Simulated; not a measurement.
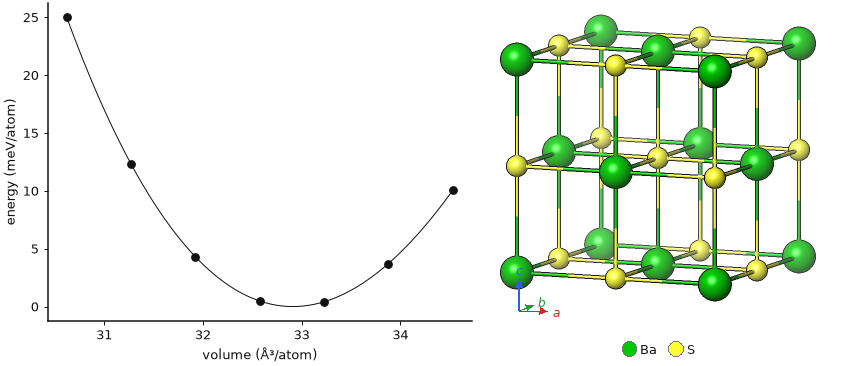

Plotted: energy against volume for BaS, space group Fm-3m (No. 225). The conventional cell is drawn beside the plot.

The given structure:
```cif
data_structure
_symmetry_space_group_name_H-M 'P 1'
_symmetry_Int_Tables_number 1
_cell_length_a 4.5166
_cell_length_b 4.5166
_cell_length_c 4.5166
_cell_angle_alpha 60.000
_cell_angle_beta 60.000
_cell_angle_gamma 60.000
_cell_volume 65.15
loop_
_atom_site_label
_atom_site_type_symbol
_atom_site_fract_x
_atom_site_fract_y
_atom_site_fract_z
_atom_site_occupancy
Ba1 Ba 0.00000 0.00000 0.00000 1
S1 S 0.50000 0.50000 0.50000 1
```

Calculation: plane-wave DFT, no spin polarisation; energies at scaled volumes of the given cell, shape and fractions fixed, counted from the fit's minimum, third-order Birch-Murnaghan fit. Level: HSE06.

k mesh 4×4×4; occupations Fermi–Dirac; smearing width 0.05 eV; potentials built-in PAW; wave cutoff 420 eV; density cutoff 1680 eV.

This calculation gives: equilibrium volume 32.91 Å³/atom and bulk modulus 44.1 GPa.

Now Ba is replaced by Hg on all its sites, which gives HgS in the same structure. The second calculation uses k mesh 6×6×6. Predict the effect.

The equilibrium volume falls from 32.91 to 20.97 Å³/atom (−36 %) and the bulk modulus rises from 44.1 to 78.5 GPa (+78 %).

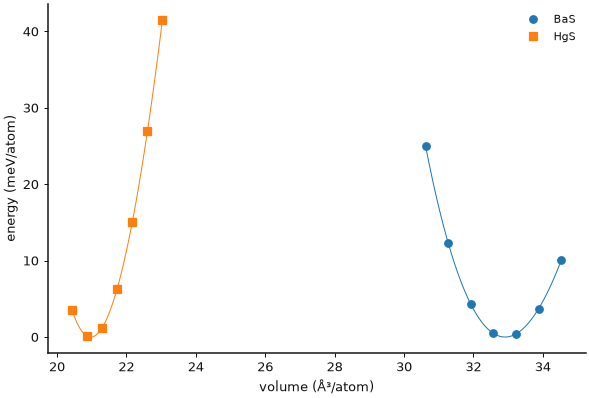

The two results together.

For BaS, limits of the calculation: coarse k mesh.

For HgS, limits of the calculation: spin-orbit coupling left out, heavy elements.

V0 and the bulk modulus come from third-order Birch–Murnaghan fits.

Of two timed runs behind this (HSE06 equation of state; inputs of 2 atoms), the shorter took 92 s of wall time and the longer 1.8 min, on 2 threads of AMD EPYC 7R13 (Zen 3). The hosts were shared with other jobs. The program was a development build.
